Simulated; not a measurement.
## A series of single points on PbF2

System: PbF2 (Fm-3m, 3 atoms in the cell).
Method: DFT PBE+D3(BJ), scalar-relativistic, plane waves, PAW, no spin polarisation.

The 6 runs differ only in the geometry, by an even scaling of the cell at fixed fractional positions. The structure derives from an entry of the Crystallography Open Database.

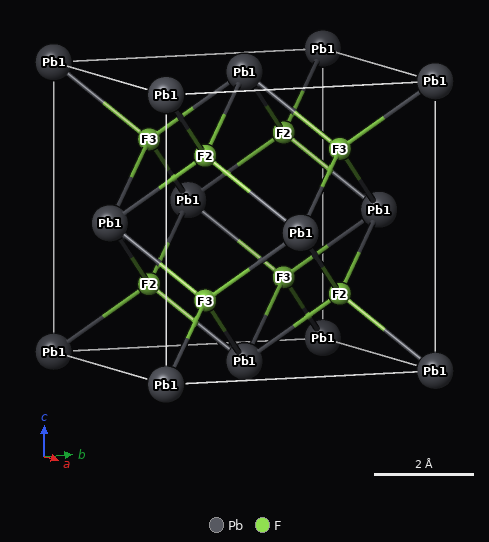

Figure 1. The structure of run 4 (ball-and-stick view of the cell 4 times as large as that of the calculation, set on its symmetry axes, seen slightly off an axis; atoms are numbered from 1 in the order of the input).

**Input of run 4**
```yaml
crystal:
  lattice:
    - [0.0, 2.9510427715, 2.9510427715]
    - [2.9510427715, 0.0, 2.9510427715]
    - [2.9510427715, 2.9510427715, 0.0]
  atoms:
    - { symbol: Pb, position: [0.0, 0.0, 0.0] }
    - { symbol: F, position: [0.25, 0.25, 0.25] }
    - { symbol: F, position: [0.75, 0.75, 0.75] }
basis:
  ecutwfc: 420
kpoints:
  mp_grid: { grid: [8, 8, 8] }
hamiltonian:
  xc: pbe
  dispersion: d3bj
scf:
  occupations: { method: gaussian, width: 0.02 }
output:
  forces: true
  stress: true
  eigenvalues: true
```

Command:
```bash
dft run input.yaml --threads 1 --pin off --max-ram 2560MiB --backend cpu --events-out ev --progress --plain --runs-dir out
```

Run 2 differs from it as follows:
```diff
-    - [0.0, 2.9510427715, 2.9510427715]
-    - [2.9510427715, 0.0, 2.9510427715]
-    - [2.9510427715, 2.9510427715, 0.0]
+    - [0.0, 2.8888969925, 2.8888969925]
+    - [2.8888969925, 0.0, 2.8888969925]
+    - [2.8888969925, 2.8888969925, 0.0]
```

**Results, with one run withheld**

| run | volume per atom (Å³) | free energy per atom, from the lowest run given (meV) | pressure (GPa) | gap on the mesh (eV) |
| --- | --- | --- | --- | --- |
| 1 | 15.543 | 67.56 | 12.16 | 4.37 |
| 2 | 16.073 | ? | ? | ? |
| 3 | 16.603 | 12.03 | 5.03 | 4.41 |
| 4 | 17.133 | 0.00 | 2.30 | 4.42 |
| 5 | 18.723 | 8.52 | −3.45 | 4.40 |
| 6 | 19.429 | 25.15 | −3.42 | 4.36 |

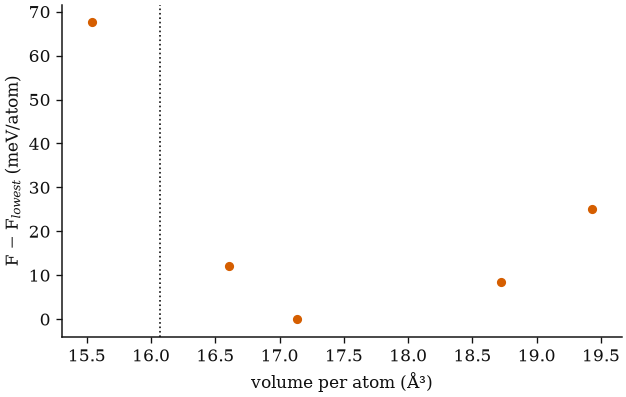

Figure 2. Free energy per atom of the runs given; the dotted line marks run 2.

Fit the runs given and predict run 2.

A cubic polynomial in V^(−2/3) (the Birch–Murnaghan form), fitted to the 5 runs given, misses them by at most 0.34 meV per atom. With x = V^(−2/3) − 0.14897 Å⁻², it reads F = −2.1707 + 1094.3 x + 3.8414e+05 x² + 3.5079e+06 x³ (meV per atom). At run 2 it gives 33.31 meV per atom, and the run itself gives 33.86. The slope of the fit gives a pressure −dF/dV of 8.30 GPa there, and the run prints 8.29 GPa. The fit has its minimum at 17.650 Å³ per atom, where V d²F/dV² gives 64.8 GPa: the bulk modulus at this level, since symmetry fixes the shape and the positions. The gap on the mesh lies between 4.36 eV (run 6) and 4.42 eV (run 4); run 2 has 4.39 eV. These are gaps of this functional on this mesh, which can miss the band edges; they aren't the measured gap.

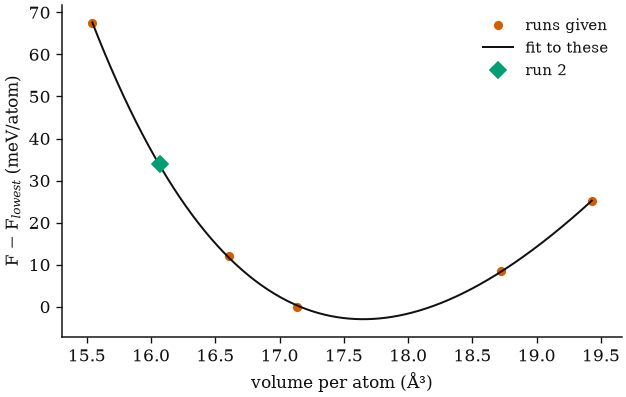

Figure 3. The fit and the withheld run.

**Output, shortened to warnings, some set-up lines, iterations and results (run 2)**
```
Basis set: ecut = 420 eV, 941 PW (Γ), exchange–correlation on 60×60×60 points (8 copies of the dense FFT grid, shifted against one another)
Symmetry: 48 space group operations
k-points: 29 of 512
Initial density: superposition of atomic densities (neutral atoms: chi_scale 0, normalization atom), corrected by the library's trained network
[...]
SCF iter   1: F=—  HF=-13525.047552 eV  |F-HF|=—  |Δ(HF+E_count)|=         —  Δρ=6.46e-4  dr2=7.28e-5  ethr=1.77e-3  ⟨swp⟩=6.0  Hψ=2565  notcnv=0
SCF iter   2: F=—  HF=-13525.047333 eV  |F-HF|=—  |Δ(HF+E_count)|=   2.19e-4  Δρ=3.70e-4  dr2=2.75e-5  ethr=2.60e-7  ⟨swp⟩=3.3  Hψ=1527  notcnv=0
SCF iter   3: F=—  HF=-13525.047392 eV  |F-HF|=—  |Δ(HF+E_count)|=   5.82e-5  Δρ=1.86e-4  dr2=5.92e-6  ethr=9.81e-8  ⟨swp⟩=2.6  Hψ=897  notcnv=0
SCF iter   4: F=—  HF=-13525.047417 eV  |F-HF|=—  |Δ(HF+E_count)|=   2.54e-5  Δρ=1.04e-4  dr2=3.57e-6  ethr=2.11e-8  ⟨swp⟩=2.0  Hψ=928  notcnv=0
SCF iter   5: F=—  HF=-13525.047419 eV  |F-HF|=—  |Δ(HF+E_count)|=   1.98e-6  Δρ=4.34e-5  dr2=5.97e-7  ethr=1.27e-8  ⟨swp⟩=2.6  Hψ=846  notcnv=0
SCF iter   6: F=-13525.047419 eV  HF=-13525.047419 eV  |F-HF|=1.88e-8  |Δ(HF+E_count)|=   1.78e-7  Δρ=9.04e-6  dr2=2.30e-8  ethr=3.57e-10  ⟨swp⟩=3.0  Hψ=2048  notcnv=0
SCF 1 converged in 6 iterations: F = -13525.047419 eV  dr2 = 2.30e-8
SCF converged after 6 iterations
Free energy (F): -13525.047419 eV
Harris-Foulkes:  -13525.047419 eV  (|F-HF|=1.88e-8)
Internal energy: -13525.047419 eV  (E = F + TS)
E sigma→0 (E₀):  -13525.047419 eV
Fermi energy:    8.481682 eV
--- Per-component energies (eV) ---
  E_band       = -97.904270
  E_kinetic    = 701.676043
  E_local      = -2170.094869  (includes V_loc(G=0)·N_el)
  E_nonlocal   = 497.340225
  E_hartree    = 835.833560
  E_xc         = -382.869536
  E_vxc        = -339.799738  (∫ρ·V_xc dr)
  E_paw        = -10801.927448  (= ΣΔE_a)
  E_vpaw       = -458.694494  (= ΣTr[D̂ρ^β])
  E_aug_tail   = 0.004185  (compensation charges beyond the density's cutoff)
  E_ewald      = -2204.513017
  E_disp       = -0.496561  (pairwise vdW)
  E_smearing   = -0.000000  (= −TS)
  E_closure    = -0.000000  (closes the sum)
  Σ components = -13525.047419   (vs F -13525.047419, Δ=0.00e0)
--- Forces (eV/Å), atoms counted from 1 ---
  atom   1  Pb    -0.00000000    -0.00000000     0.00000000
  atom   2  F      0.00000000     0.00000000     0.00000000
  atom   3  F      0.00000000     0.00000000    -0.00000000
  max |Σ_I F_I| component: 2.31e-17 eV/Å
--- Stress (GPa, compression-positive) ---
        8.288770      -0.000000       0.000000
       -0.000000       8.288770      -0.000000
        0.000000      -0.000000       8.288770
  P = ⅓ Tr σ = 8.2888 GPa (82.888 kbar)
```

Notes: Spin–orbit coupling is left out, which matters for Pb.

Run times: 6 timed runs behind this (PBE+D3(BJ) single point; inputs of 3 atoms) needed 1.6 to 1.8 s of wall time each (median 1.7 s), on one thread of Intel Xeon at 2.8 GHz (Skylake/Cascade Lake). The hosts were shared, and the program was a development build.
